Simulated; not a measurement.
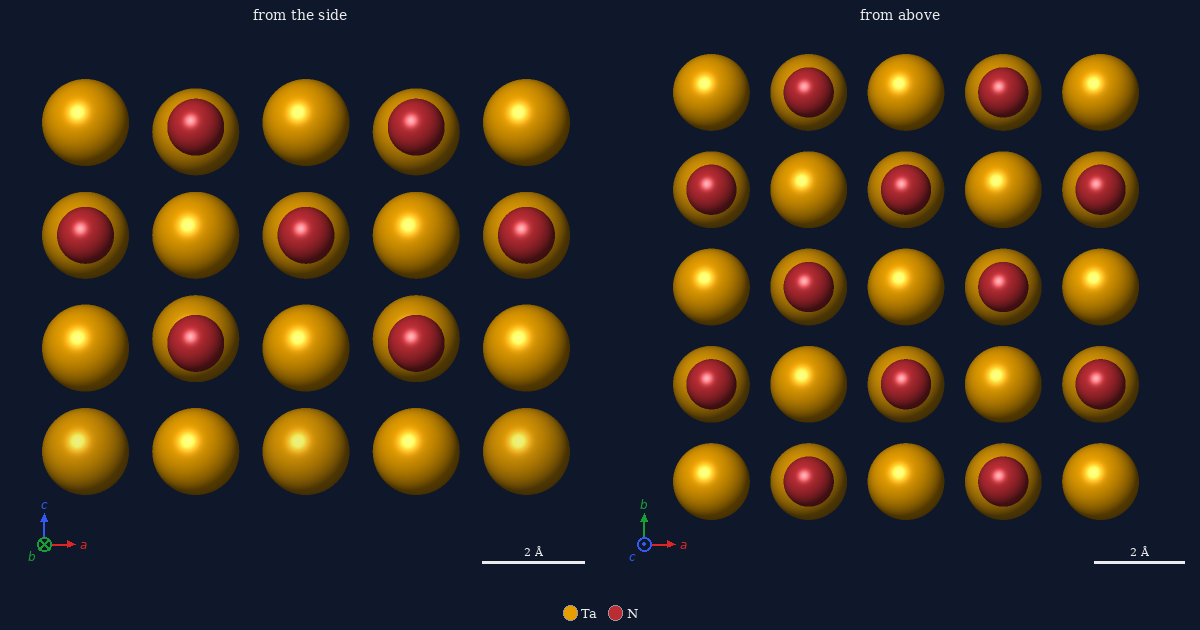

A spheres-only picture of a periodic slab, seen from the side and from above. The surface normal points up in side views; the vacuum is left out. 2×2 cells are drawn in the plane, with atoms at the edges repeated.

The cell holds 8 Ta, 6 N.

Which atoms form the outer planes?

Answer. The top face ends in N and Ta, the bottom face in N and Ta.

What is its extent along the surface normal?

Answer. About 7 Å from the lowest to the highest atom.

How are the atomic planes stacked?

Answer. Four planes: TaN / Ta2N / TaN / Ta2N.

The model was built from a structure listed in the Materials Project. The crystal was then opened or pressed together across a cut. It was the input of a calculation with the program.

At this level of theory the run's own cell isn't at rest (stretched, at -8 GPa and forces up to 3.2 eV/Å), so its distances can differ from those at equilibrium, the more so the softer the solid.

Timing: the PBEsol single point behind this (14 atoms in its input) took 19 s (wall time) on 2 threads of AMD EPYC 9R45 (Zen 5), with a peak memory of 0.96 GiB. The host was shared, so the time is rough. The program was a development build.
